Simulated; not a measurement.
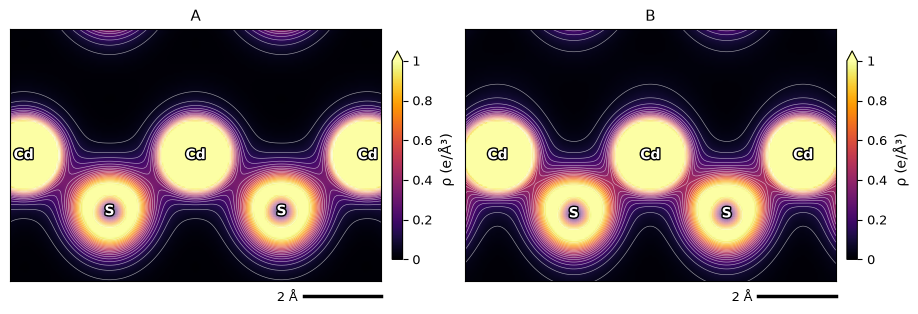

CdS. The valence pseudo-density of two cells that differ in size and shape, on the (11̄0) plane of each (indices in the axes of the calculation cell), at one length scale and on one colour scale: A has 28.7 Å³ an atom and B 23.6.

Space group I-4m2.

Computed with an electronic-structure code, DFT PBE, scalar-relativistic, plane waves, PAW.

Core electrons are frozen (PAW), and the valence fields are smoothed inside the atomic spheres.

Question: What changes from the larger cell to the smaller?

Answer: From the larger cell to the smaller, the shortest Cd–S contact goes from 2.66 to 2.49 Å, and the density at its midpoint from 0.34 to 0.45 e/Å³; the pressure goes from −4.3 to 6 GPa; the Kohn–Sham gap goes from 0.68 eV to 1.1 eV.

Cost: of two timed runs behind this (PBE single point; inputs of 2 atoms), the shorter took 5.6 s of wall time and the longer 6.2 s, on one thread of Arm Neoverse V1. The hosts were shared with other jobs. The program was a development build.
